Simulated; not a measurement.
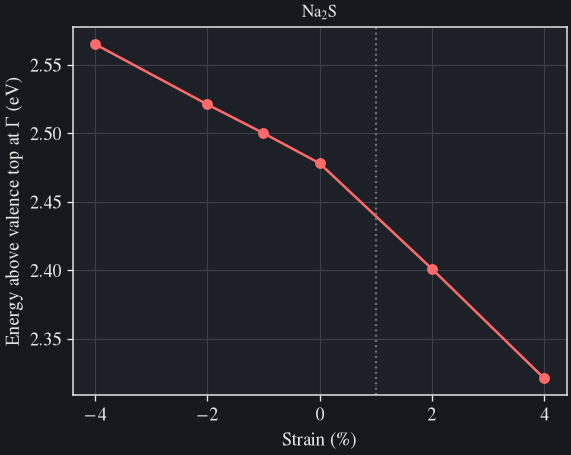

Lowest conduction level at Γ, counted from the valence-band top at Γ. One run is left out (dotted line).

System: antifluorite-type Na₂S, space group Fm-3m, 3 atoms in the primitive cell; unstrained, cubic a = 6.547 Å. The cell is strained along z by the value listed, with the other lengths fixed. The atoms are relaxed in each cell. PBE, built-in PAW, no spin polarisation, no spin-orbit coupling, 6×6×6 k mesh, 420 eV cutoff.

| strain | Γ (eV) | gap on the mesh (eV) |
| --- | --- | --- |
| −4 % | 2.56 | 2.56 |
| −2 % | 2.52 | 2.52 |
| −1 % | 2.50 | 2.50 |
| 0 % | 2.48 | 2.48 |
| +2 % | 2.40 | 2.40 |
| +4 % | 2.32 | 2.32 |

### Fill in the row for +1 %.

A fit through the other points gives 2.44 eV at Γ (a parabola). The run itself gives 2.44 eV, within 0.01 eV of the estimate.

The strain splits the threefold valence top at Γ, and levels count from its highest part. The relaxation stopped at its first step, so nothing moved. LDA, GGA and most meta-GGA functionals understate gaps.

Cost: 7 timed runs behind this (PBE relaxation; inputs of 3 atoms) took 0.85 to 1.4 s of wall time each (median 1.3 s), on 2 threads of Arm Neoverse V1. The hosts were shared, so the times are rough. The program was a development build.
